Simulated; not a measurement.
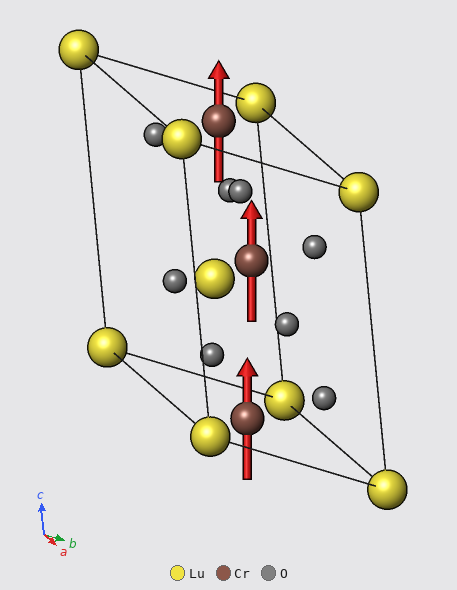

View slightly off an axis, drawn as a spheres-only model. The simulation cell is drawn as a box. Arrows are the site magnetic moments above 0.25 μB (those induced on non-metal atoms are left out); longer means larger, and red and blue are up and down (without spin-orbit coupling the axis itself is arbitrary).

This is the lowest state found for LuCrO4. Results below were computed with DFT, PAW plane waves, PBE+U; the settings were a basis cut at 420 eV, the zone sampled with 4×4×4 points, Fermi-Dirac smearing of 0.1 eV, U_eff = 2.67 eV on Cr d, collinear spins.

Question: How are the moments ordered?

Answer: Ferromagnetic (within this cell). Site moments: 2 Cr +0.9 μB. The net spin moment of the whole cell is 2.0 μB, including what lies between the atoms and on sites without an arrow.

The initial geometry was a structure as deposited in the Crystallography Open Database, scaled to 98.1 % of the listed volume. The picture shows the end point of a geometry optimisation with DFT, PAW plane waves, PBE+U.

Cost: the run behind this (12 atoms in its input) took 4 min of wall time on 2 threads of Arm Neoverse V1, with a peak memory of 0.74 GiB. Command: `dft run input.yaml --threads 2 --pin off --max-ram 4096MiB --backend cpu --events-out ev --progress --plain --runs-dir out`. The host was shared with other jobs. The program was a development build.
